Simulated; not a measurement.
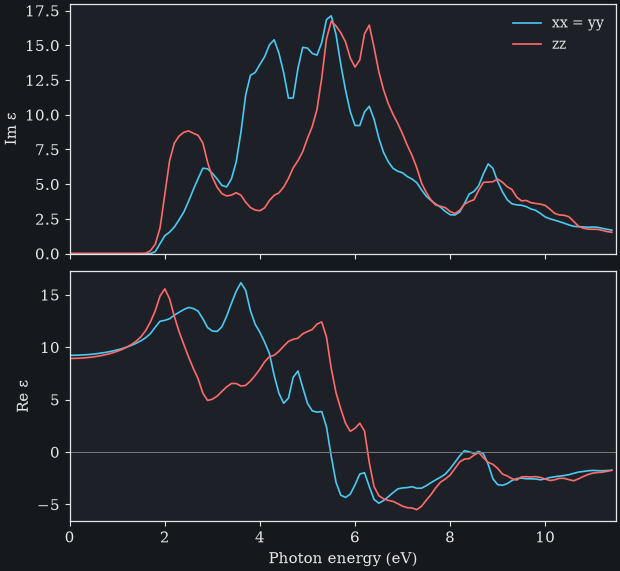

Imaginary and real parts of the dielectric function from interband transitions, 12×12×8 mesh, 0.1 eV broadening.

System: SnS₂, space group P-3m1, 3 atoms in the cell.

```xyz
3
Lattice="3.6693 0.0000 0.0000 -1.8346 3.1777 0.0000 0.0000 0.0000 5.8063" Properties=species:S:1:pos:R:3 pbc="T T T"
Sn    0.0000    0.0000    0.0000
S     1.8346    1.0592    1.4783
S     0.0000    2.1185    4.3280
```

Computed with an electronic-structure code: DFT PBE+D3(BJ), scalar-relativistic, plane waves, PAW, no spin polarisation, 12×12×6 k mesh, 420 eV cutoff.

Question: Where does absorption set in?

Answer: The smallest direct gap is 1.70 eV; Im ε reaches a twentieth of its peak at about 1.9 eV.

Question: Does it absorb visible light at this level?

Answer: It absorbs visible light at this level: direct transitions start within the visible range (semilocal gaps are too small, so the true onset lies higher).

Question: What does the number of distinct curves say about the crystal?

Answer: Two diagonal components agree and the third differs: the response is uniaxial.

Question: Where are the main peaks of Im ε?

Answer: The most prominent peaks of Im ε (xx = yy) lie at 4.3 eV (15), 5.5 eV (17) and 8.8 eV (6.5). For zz they lie at 2.5 eV (8.8), 5.5 eV (17), 6.3 eV (16) and 9.0 eV (5.4).

Independent particles: no excitons or local fields. Re ε holds only the bands summed; completed, the static electronic values are 9.35 and 9.05.

Timing: the PBE+D3(BJ) single point behind this (3 atoms in its input) needed 53 s of wall time on one thread of Intel Xeon Platinum 8488C (Sapphire Rapids), with a peak memory of 0.98 GiB. Launch command: `dft run input.yaml --threads 1 --pin off --max-ram 3072MiB --backend cpu --events-out ev --progress --plain --runs-dir out`. The host was shared, and the program was a development build.
